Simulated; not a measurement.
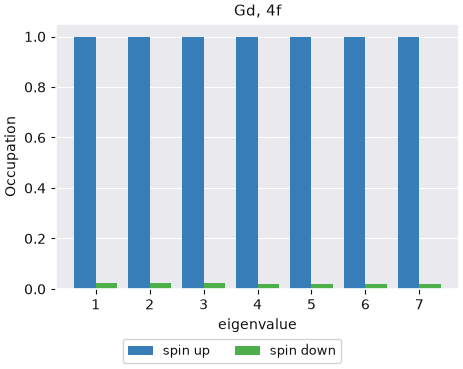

Eigenvalues of the local occupation matrix of the f shell (Löwdin-orthogonalised atomic projectors).

System: GdInNi₄, space group F-43m, 6 atoms in the cell; a = 4.97 Å, b = 4.97 Å, c = 4.97 Å, α = 60.00°, β = 60.00°, γ = 60.00°.

DFT PBE, scalar-relativistic, plane waves, PAW, spin-polarised, 8×8×8 k mesh, 420 eV cutoff, Gaussian smearing of 0.05 eV.

Question: How many states of the shell are filled, counting eigenvalues over 0.6?

Answer: Counting eigenvalues over 0.6 as filled, Gd has 7 filled f states (f⁷), 7 up and 0 down; the eigenvalues sum to 7.1.

The run may have settled in a state above the lowest, so this need not be the ground state. Spin-orbit coupling is left out, which matters for Gd. Open shells can settle in several states, and this one need not be the lowest.

The PBE cell relaxation behind this (6 atoms in its input) needed 34 s (wall time) on 8 threads of Arm Neoverse V1, with a peak memory of 0.78 GiB. The host was shared, and the program was a development build.
